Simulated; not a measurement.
Scan of the k-point mesh.
Ba$_{2}$HN (R-3m, 4 atoms in the cell); DFT r2SCAN, scalar-relativistic, plane waves, PAW; cutoff 500 eV, Gaussian smearing of 0.02 eV.
ΔE is the free energy less its value at the densest setting, 12×12×12.
The atoms sit off their equilibrium sites.
Values: 3×3×3, 6×6×6, 9×9×9 and 12×12×12.

> How do the results converge (to 1 meV/atom)?

The free energy is within 1 meV/atom of the densest setting's value at every setting shown, 3×3×3 included. The largest deviation is 0.6 meV/atom. The system has a gap, so the error falls steeply with the mesh.

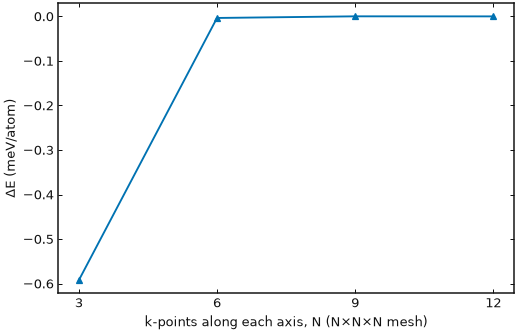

Timing: 4 timed runs behind this (r2SCAN single point; inputs of 4 atoms) needed 1.9 to 20 s of wall time each, on 2 threads (processor not recorded). The program was a development build.
